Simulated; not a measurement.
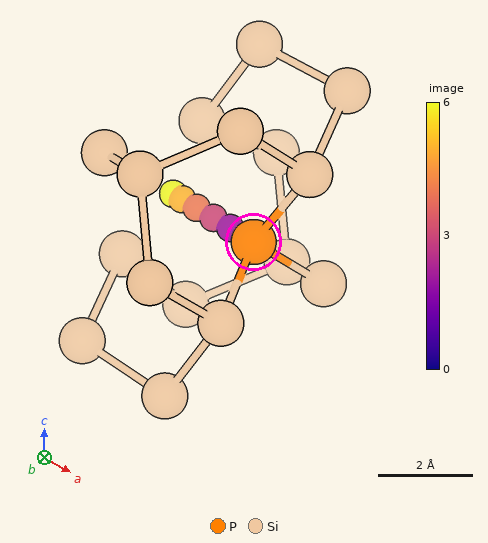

A nudged-elastic-band calculation for a defect cell of composition Si30P (31 atoms in the cell). Images are numbered from 0 (start) to 6 (end). The start is drawn whole; smaller spheres mark the moving atoms (P) in the later images, joined by lines and coloured by the number of the image. Style: ball-and-stick. Shown: the atoms within 4.1 Å of the middle of the path, along the b axis. The moving atom is ringed, with any periodic copies. Bonds to atoms that aren't drawn are left out.

Method: DFT PBE, scalar-relativistic, plane waves, PAW. Set-up: plane-wave cutoff 420 eV; k-point mesh 2 × 2 × 2; Gaussian smearing 0.02 eV; spin collinear; 5 movable images; climbing image.

Q: What moves, how far, and at what cost in energy?

A: The P atom travels furthest, 2.26 Å from end to end, along [−2 1 0], on a straight line. At the highest image its nearest neighbour (Si) is 2.72 Å away, against 2.32 Å at the start, and the surrounding atoms stand up to 0.20 Å off the mean of their end positions. Breaking: 3 P–Si (2.32–2.33 → 3.68–3.77 Å). Forming: 3 P–Si (3.68–3.77 → 2.32–2.33 Å). The barrier is about 0.96 eV in both directions, with image 3 at the top; the ends have the same energy. The band converged in 5 iterations, with a climbing image at the top.

The run took 22 min on 4 threads of Arm Neoverse V1, on a shared host, peak memory 4.4 GiB.
